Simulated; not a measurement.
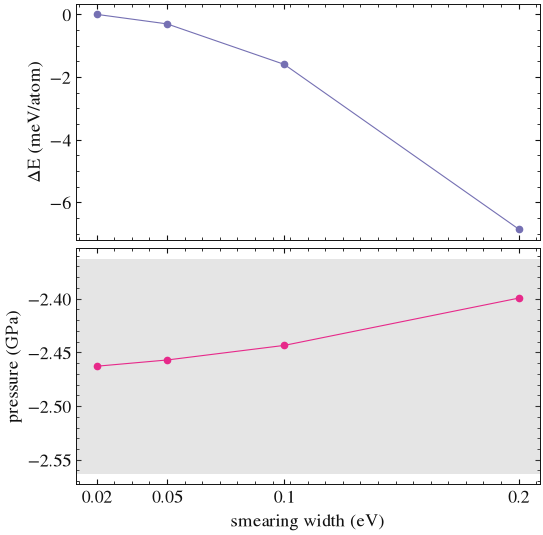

Scan of the smearing width.
System: TiAl₃ (Pmm2, 4 atoms in the cell).
Method: DFT PBEsol, scalar-relativistic, plane waves, PAW; cutoff 420 eV, 14×10×10 k-mesh, Gaussian smearing.
ΔE is the free energy less its value at the smallest setting, 0.02 eV.
Dashed lines or grey bands mark the tolerance: 0.1 GPa.

Q: What is enough for the free energy to 1 meV/atom?

A: The free energy is within 1 meV/atom of the smallest setting's value from 0.05 eV down. It is off by −6.9 meV/atom at 0.2 eV and −1.6 meV/atom at 0.1 eV. The free energy falls with the width because it holds the −TS term of the fractional occupations.

Q: And the pressure, to 0.1 GPa?

A: The pressure is within 0.1 GPa of the smallest setting's value at every setting shown, 0.2 eV included. The largest deviation is 0.06 GPa.

Cost: 4 timed runs behind this (PBEsol single point; inputs of 4 atoms) took 19 to 31 s of wall time each, on one thread of Intel Xeon Platinum 8488C (Sapphire Rapids) or virtual AMD Turin (Zen 5). The hosts were shared with other jobs. The program was a development build.
